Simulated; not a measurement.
**Zr$_{6}$CuSi$_{6}$O$_{24}$ (cell with a defect): density, localisation and related maps**

```yaml
crystal:
  lattice:
    - [6.67752, 0.00000, 0.00000]
    - [0.00000, -6.67752, 0.00000]
    - [-3.33876, 3.33876, -9.03521]
  atoms:
    - { symbol: Zr, position: [0.98749, 0.01062, 0.99504] }
    - { symbol: Zr, position: [0.33371, 0.33306, 0.66453] }
    - { symbol: Zr, position: [0.66969, 0.66767, 0.33802] }
    - { symbol: Zr, position: [0.25000, 0.75157, 0.50171] }
    - { symbol: Zr, position: [0.59701, 0.09942, 0.17048] }
    - { symbol: Zr, position: [0.91412, 0.41239, 0.82791] }
    - { symbol: Si, position: [0.16988, 0.17215, 0.33453] }
    - { symbol: Si, position: [0.50829, 0.49031, 0.99554] }
    - { symbol: Si, position: [0.83275, 0.83142, 0.66700] }
    - { symbol: Si, position: [0.75104, 0.24755, 0.49885] }
    - { symbol: Si, position: [0.07462, 0.57628, 0.17024] }
    - { symbol: Si, position: [0.41400, 0.92090, 0.83168] }
    - { symbol: O, position: [0.88882, 0.07616, 0.78359] }
    - { symbol: O, position: [0.22875, 0.41340, 0.45713] }
    - { symbol: O, position: [0.58567, 0.74043, 0.11355] }
    - { symbol: O, position: [0.99438, 0.30733, 0.61912] }
    - { symbol: O, position: [0.32183, 0.63898, 0.28720] }
    - { symbol: O, position: [0.65660, 0.98575, 0.95213] }
    - { symbol: O, position: [0.62543, 0.30882, 0.61713] }
    - { symbol: O, position: [0.95858, 0.63611, 0.29219] }
    - { symbol: O, position: [0.28954, 0.98869, 0.95056] }
    - { symbol: O, position: [0.22571, 0.04173, 0.45002] }
    - { symbol: O, position: [0.56438, 0.38144, 0.12218] }
    - { symbol: O, position: [0.89411, 0.71107, 0.78856] }
    - { symbol: O, position: [0.58934, 0.77118, 0.54688] }
    - { symbol: O, position: [0.92772, 0.11618, 0.21360] }
    - { symbol: O, position: [0.26134, 0.43625, 0.87878] }
    - { symbol: O, position: [0.69012, 0.00573, 0.37737] }
    - { symbol: O, position: [0.01883, 0.34107, 0.04363] }
    - { symbol: O, position: [0.35817, 0.67502, 0.71595] }
    - { symbol: O, position: [0.69535, 0.37575, 0.38223] }
    - { symbol: O, position: [0.99887, 0.70861, 0.05209] }
    - { symbol: O, position: [0.35474, 0.03954, 0.70900] }
    - { symbol: O, position: [0.29502, 0.12100, 0.21589] }
    - { symbol: O, position: [0.62486, 0.42729, 0.87373] }
    - { symbol: O, position: [0.95830, 0.77455, 0.54877] }
    - { symbol: Cu, position: [0.29381, 0.78269, 0.08746] }
```

The SCF solution may not be the lowest one; spin-polarised.

The calculation used DFT PBE, scalar-relativistic, plane waves, PAW.

The density is the valence pseudo-density of a PAW calculation; it isn't the true density close to the nuclei.

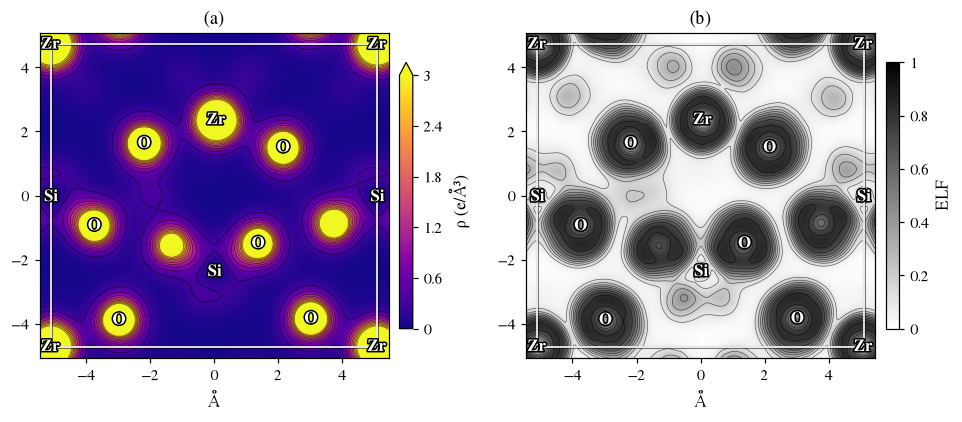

Figure 1. (a) valence pseudo-density; (b) ELF on the (110) plane of the calculation cell.

Read the bonding off the picture.

Answer.
- The section cuts through Zr, Si and O sites.
- Atoms just off the plane (O, 0.3 Å away) can leave unmarked features too.
- Si–O (1.63 Å): ρ is about 1.2 e/Å³ halfway; the ELF peaks at about 0.85 between the atoms.
- Between the atoms the lowest density in this plane is 0.02 e/Å³.
- The features right at Zr lie inside the PAW spheres, where the map follows smoothed inner orbitals and isn't to be read closely.

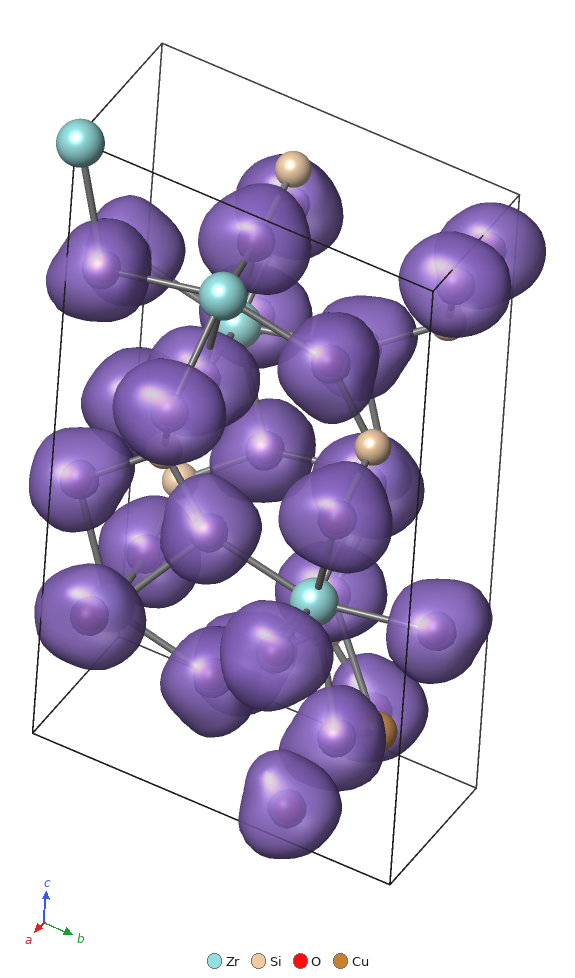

Figure 2. Isosurface of the ELF at 0.65 (purple), seen slightly off an axis. Core shells and regions of very low density are left out. Sticks mark near contacts.

What do the ELF domains correspond to?

Answer. The ELF exceeds this value in 24 regions on O in which the atom's valence shell and bonds are merged, counted in one cell of 37 atoms. Any copies at cell faces, edges or corners count once. Along the contacts the grid gives the following. Si–O (1.62 Å): the ELF peaks at about 0.85 between the atoms. Cu–O (1.91 Å): the ELF peaks at about 0.80 in the valence shell of O, 0.6 Å from its nucleus, and is about 0.20 at the midpoint (no localised pair shows between them).

Time and hardware: the PBE relaxation behind this (37 atoms in its input) needed 13 min (wall time) on 4 threads of Intel Xeon Platinum 8259CL (Skylake/Cascade Lake), with a peak memory of 2.3 GiB. Command: `dft run input.yaml --threads 4 --pin off --max-ram 10240MiB --backend cpu --events-out ev --progress --plain --runs-dir out`. The host was shared, so the time is rough. The program was a development build.
